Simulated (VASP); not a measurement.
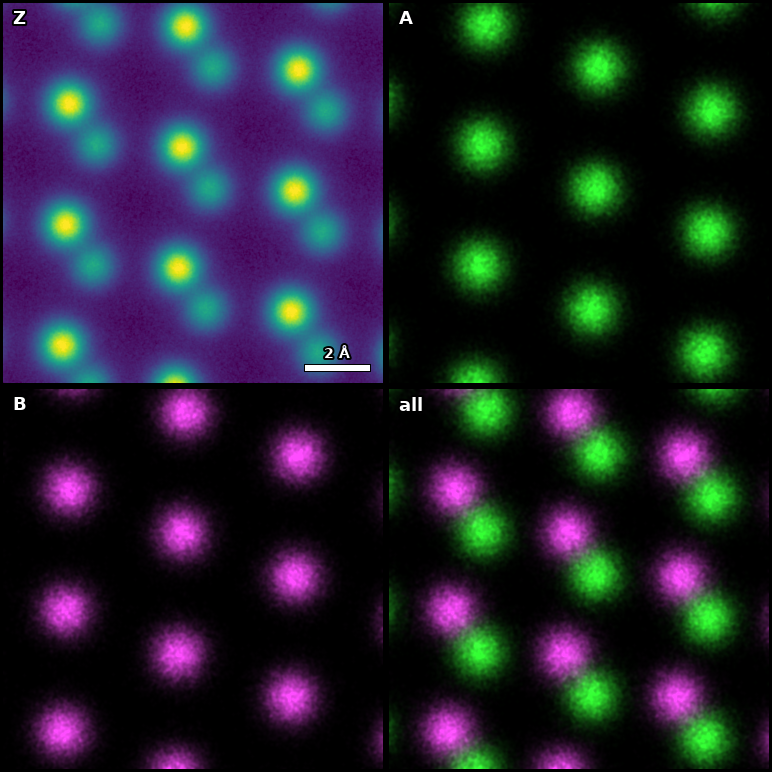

GaSb (F-43m, No. 216) along [110]. Panel Z: The image is simulated as a sum over atoms of Z^1.7, blurred by a 0.95 Å probe (no channelling). The probe carries 25 % of its weight in a tail 2.5 times as wide. The display is stretched by a gamma of 0.65; percentages refer to the linear signal. Shot noise was added. The other panels are simulated element maps (the number of atoms of one element along the beam, blurred by 1.2 Å, with counting noise; each on its own scale, no channelling); the last overlays them. Structure used: the geometry relaxed with VASP Kohn-Sham DFT of a periodic cell, B3LYP, VASP PAW PBE potentials, recommended in VASP 6.6.1.

```
Sb Ga
1.0
     6.23409    0.00000    0.00000
     0.00000    6.23409    0.00000
     0.00000    0.00000    6.23409
Sb Ga
4 4
Direct
  0.75000 0.25000 0.75000
  0.75000 0.75000 0.25000
  0.25000 0.25000 0.25000
  0.25000 0.75000 0.75000
  0.50000 0.00000 0.50000
  0.50000 0.50000 0.00000
  0.00000 0.00000 0.00000
  0.00000 0.50000 0.50000
```

Question: Which element does each lettered map show?

Answer: A: Ga, B: Sb. The projected cell (3.82 × 3.82 Å, 109°) holds 2 columns: 1 of Sb and 1 of Ga. No column is shared by two of the mapped elements.

Run time: the B3LYP cell relaxation behind this (2 atoms in its input) took 16 min (wall time) on one MPI rank of Intel Xeon Platinum 8488C (Sapphire Rapids). Launch command: `mpirun -np 1 vasp_std > vasp.out`. The host was shared with other jobs, which can slow a run.
